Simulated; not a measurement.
```cif
data_structure
_symmetry_space_group_name_H-M 'P 1'
_symmetry_Int_Tables_number 1
_cell_length_a 2.5672
_cell_length_b 4.4466
_cell_length_c 4.1921
_cell_angle_alpha 90.000
_cell_angle_beta 90.000
_cell_angle_gamma 90.000
_cell_volume 47.85
loop_
_atom_site_label
_atom_site_type_symbol
_atom_site_fract_x
_atom_site_fract_y
_atom_site_fract_z
_atom_site_occupancy
Cu1 Cu 0.00000 0.29915 0.25000 1
Cu2 Cu 0.50000 0.79915 0.25000 1
Cu3 Cu 0.50000 0.20085 0.75000 1
Cu4 Cu 0.00000 0.70085 0.75000 1
```

Space group Cmcm; a cell that goes back to a database of computed crystals (as listed there, or changed since), not necessarily the ambient phase; computed without spin polarisation; PAW files of the earlier set (soft_1).

These are results of an electronic-structure code, DFT PBE, scalar-relativistic, plane waves, PAW, not measurements.

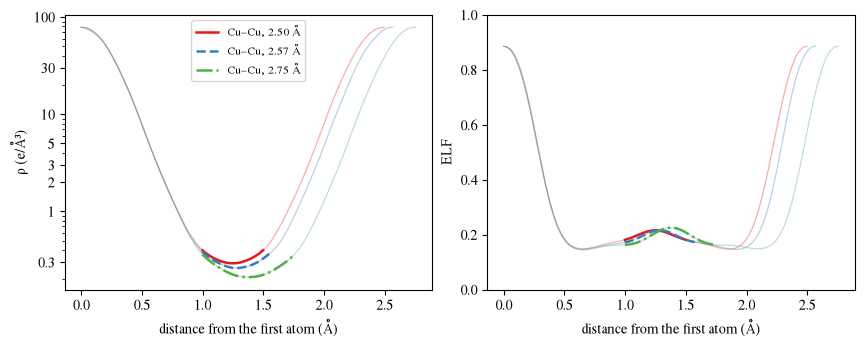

Cu. Valence electron density and electron localisation function along straight lines between neighbouring atoms. Thin, pale parts lie inside the atomic spheres.

The density is the valence pseudo-density of a PAW calculation; it isn't the true density close to the nuclei.

**Compare the contacts.**

Cu–Cu (2.50 Å): the density is about 0.29 e/Å³ at the midpoint; the ELF is about 0.20 at the midpoint: no shared electron pair shows on this line.
Cu–Cu (2.57 Å): ρ is about 0.26 e/Å³ halfway; the ELF is about 0.20 at the midpoint; no shared electron pair shows on this line.
Cu–Cu (2.75 Å): the density is about 0.21 e/Å³ at the midpoint; the ELF is about 0.25 at the midpoint; no shared electron pair shows on this line.

Timing: the PBE single point behind this (2 atoms in its input) took 71 s (wall time) on one thread of Arm Neoverse N1, with a peak memory of 0.62 GiB. The command was `dft run input.yaml --threads 1 --pin off --max-ram 2048MiB --backend cpu --events-out ev --progress --plain --runs-dir out`. The host was shared, so the time is rough. The program was a development build.
